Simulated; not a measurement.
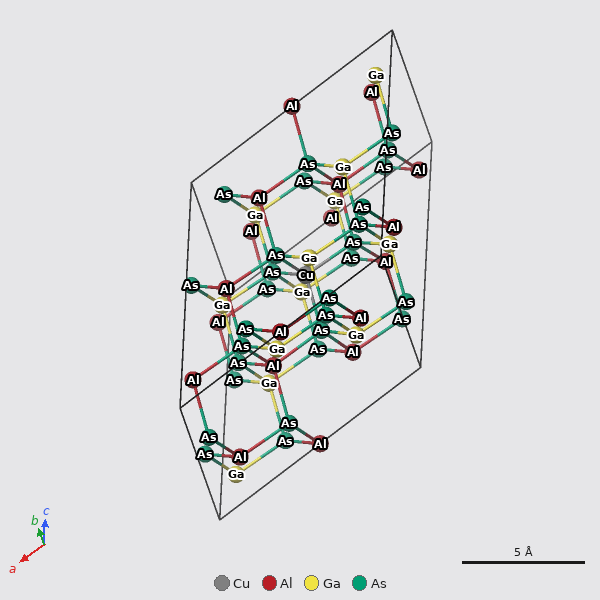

View from a general direction, drawn as a ball-and-stick model. One supercell is outlined, and atoms on its boundary appear in each equivalent place. The host is AlGaAs₂, in a cell of 48 sites, and the cell carries a charge of +1.

> Spot the defect.

Copper on an aluminium site (a substitutional impurity). It is bonded to four As in a tetrahedral arrangement at about 2.4 Å.

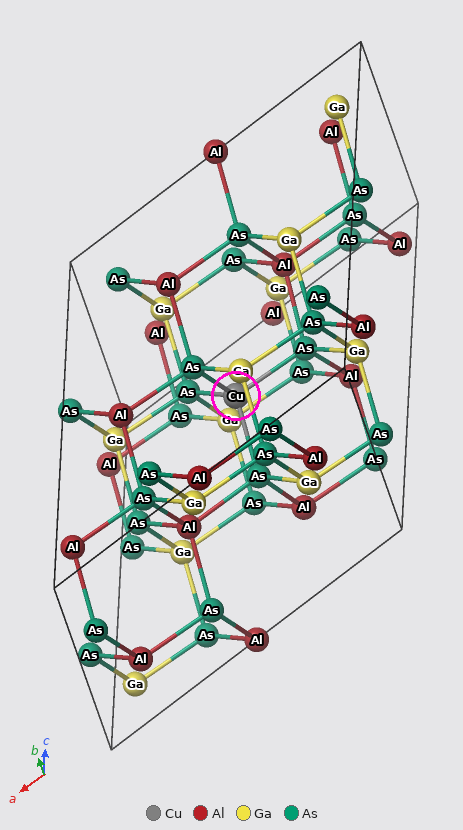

The same cell with a ring at the defect's site.

The structure comes from a structure listed in the Materials Project, repeated into a supercell with a point defect put in. Earlier steps of the study, as a rule a relaxation of our own, may have changed the cell and positions, so they can lie some per cent off the listed ones. It was set up as input for a calculation with the program.

Time and hardware: the PBE relaxation behind this (48 atoms in its input) was stopped at its time limit after 3.7 min of wall time on 4 threads of Intel Xeon 6975P-C (Granite Rapids), with a peak memory of 7.2 GiB. The machine was shared, and the program was a development build.
